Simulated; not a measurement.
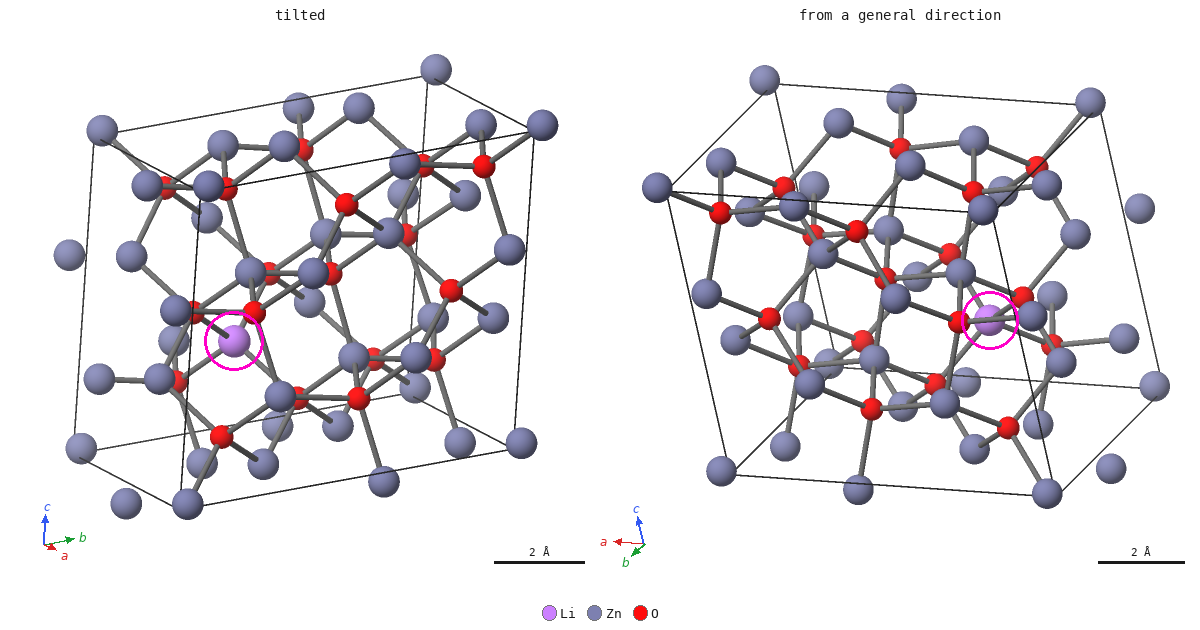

Ball-and-stick drawing of the structure, looking slightly off an axis and from a general direction. The supercell is outlined; an atom on or near a face, edge or corner is repeated at each equivalent position. The host is ZnO, in a cell of 36 sites, and the cell carries a charge of -1. A ring marks the defect's site.

Identify the point defect.

Answer. Lithium on a zinc site (a substitutional impurity). It is bonded to four O in a tetrahedral arrangement at about 2.0 Å.

The atoms were relaxed in the host's cell with DFT PBEsol, scalar-relativistic, plane waves, PAW.

The PBEsol relaxation behind this (36 atoms in its input) took 26 s of wall time on 8 threads of Arm Neoverse N1, with a peak memory of 1.2 GiB. The machine was shared, and the program was a development build.
